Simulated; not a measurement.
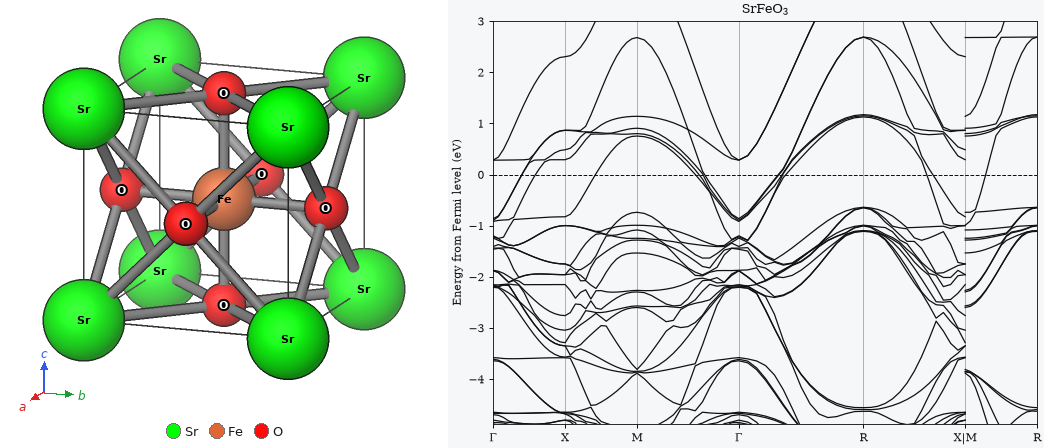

Band structure, beside the structure. Energies are counted from the Fermi level.

System: cubic perovskite-type SrFeO$_{3}$, space group Pm-3m, 5 atoms in the cell.

```cif
data_structure
_symmetry_space_group_name_H-M 'P 1'
_symmetry_Int_Tables_number 1
_cell_length_a 3.8288
_cell_length_b 3.8288
_cell_length_c 3.8288
_cell_angle_alpha 90.000
_cell_angle_beta 90.000
_cell_angle_gamma 90.000
_cell_volume 56.13
loop_
_atom_site_label
_atom_site_type_symbol
_atom_site_fract_x
_atom_site_fract_y
_atom_site_fract_z
_atom_site_occupancy
Sr1 Sr 0.00000 0.00000 0.00000 1
Fe1 Fe 0.50000 0.50000 0.50000 1
O1 O 0.50000 0.50000 0.00000 1
O2 O 0.50000 0.00000 0.50000 1
O3 O 0.00000 0.50000 0.50000 1
```

PBEsol, built-in PAW, non-collinear spin, ferromagnetic start, spin-orbit coupling, 5×5×5 k mesh, 420 eV cutoff, Fermi-Dirac smearing of 0.05 eV.

Metal, semiconductor or insulator?

Answer. A metal: 5 spinor bands cross the Fermi level along this path.

On which lines of the path do bands cross the Fermi level?

Answer. Bands cross the Fermi level on every line of the path.

A cell with one magnetic atom can't hold antiferromagnetic order, which such compounds often take. Semilocal functionals often make such compounds metallic where correlation or magnetic order opens a gap, which also shifts bond lengths. The run is magnetic, so time reversal doesn't pair the spinor levels. The PAW data sets were made with another functional. The k mesh is thin for a metal, so its Fermi level is uncertain. The cell is at −7 GPa in this functional. The cell is a database's computed one.

A run of the PBEsol band structure with spin-orbit coupling behind this (5 atoms in its input) took 69 s on one thread of Intel Xeon at 2.3 GHz, with a peak memory of 0.59 GiB. Command: `dft run input.yaml --threads 1 --pin off --max-ram 3584MiB --backend cpu --events-out ev --progress --plain --runs-dir out`. The host was shared with other jobs. The program was a development build.
